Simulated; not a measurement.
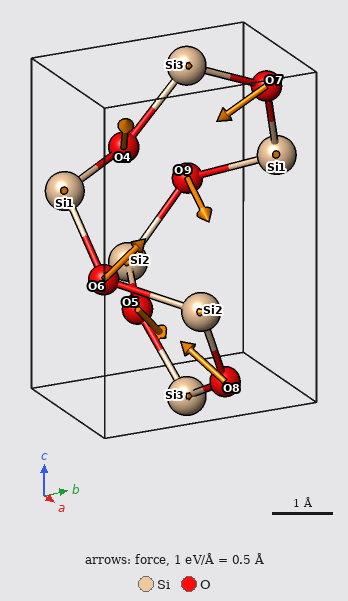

Starting geometry of crystalline SiO$_{2}$ (a generated structure, set up in P3_221) (coarse preliminary run) with the computed forces as orange arrows. A ball-and-stick model of the cell of the calculation, seen slightly off an axis.

Case: Ge → Si on all its sites, cell and atoms relaxed.

Computed with an electronic-structure code, DFT PBE, scalar-relativistic, plane waves, PAW.

Input file:
```yaml
crystal:
  lattice:
    - [4.9794078326, 0.0, 0.0]
    - [-2.4897039163, 4.3122936789, 0.0]
    - [0.0, 0.0, 5.6409086592]
  atoms:
    - { symbol: Si, position: [0.4555989144, 0.0, 0.6666666667] }
    - { symbol: Si, position: [0.0, 0.4555989144, 0.3333333333] }
    - { symbol: Si, position: [0.5444010856, 0.5444010856, 0.0] }
    - { symbol: O, position: [0.3973256986, 0.2982663508, 0.7580854017] }
    - { symbol: O, position: [0.2982663508, 0.3973256986, 0.2419145983] }
    - { symbol: O, position: [0.7017336492, 0.0990593477, 0.4247520683] }
    - { symbol: O, position: [0.6026743014, 0.9009406523, 0.908581265] }
    - { symbol: O, position: [0.9009406523, 0.6026743014, 0.091418735] }
    - { symbol: O, position: [0.0990593477, 0.7017336492, 0.5752479317] }
basis:
  ecutwfc: 420
kpoints:
  mp_grid: { grid: [6, 6, 4] }
hamiltonian:
  xc: pbe
scf:
  occupations: { method: gaussian, width: 0.1 }
output:
  forces: true
  stress: true
  eigenvalues: true
relax:
  adjacent_minimum: "off"
  f_tol: 0.05
  max_steps: 60
  cell: { stress_tol: 0.5 }
```

Run as
```bash
dft run input.yaml --threads 2 --pin off --max-ram 5120MiB --backend cpu --events-out ev --progress --plain --runs-dir out
```

What follows when this structure is relaxed?

Answer. It isn't relaxed: the largest force vector, on O atoms, is 2.13 eV/Å. The atoms end up moving mostly along the starting forces (cosine between the two patterns 0.86). After 5 accepted moves (6 points after the start) the energy has fallen by 195 meV per atom. The largest force component goes from 1.7 to 0.0075 eV/Å. Pressure: −21.68 GPa at the start and −0.04 GPa at the end. At 1 point the geometry stayed and the basis and grid were re-selected for the new cell (energy shift of 0.2 meV per atom at most each time). The largest moves relative to the cell, 0.33 Å, are those of O4, O5, O6, O7, O8 and O9. O7 goes along [−1 −3 −2]. Largest moves by element: O 0.33 Å, Si 0.10 Å. The drawn cell changes as follows: a = b 4.979 → 5.017 Å (+0.8 %), c 5.641 → 5.511 Å (−2.3 %); the volume changes by −0.8 %. Near-neighbour distances that change, for instance: Si1–O4 1.728 → 1.626 Å. Bond angles that change, for instance: Si1–O4–Si3 130.5° → 146.5°, O4–Si1–O7 106.6° → 109.2°, O4–Si1–O6 112.9° → 110.6°. The space group stays P3_221 (No. 154).

Run time: the PBE cell relaxation behind this (9 atoms in its input) took 29 s on 2 threads of Arm Neoverse V2, with a peak memory of 0.38 GiB. The host was shared with other jobs. The program was a development build.
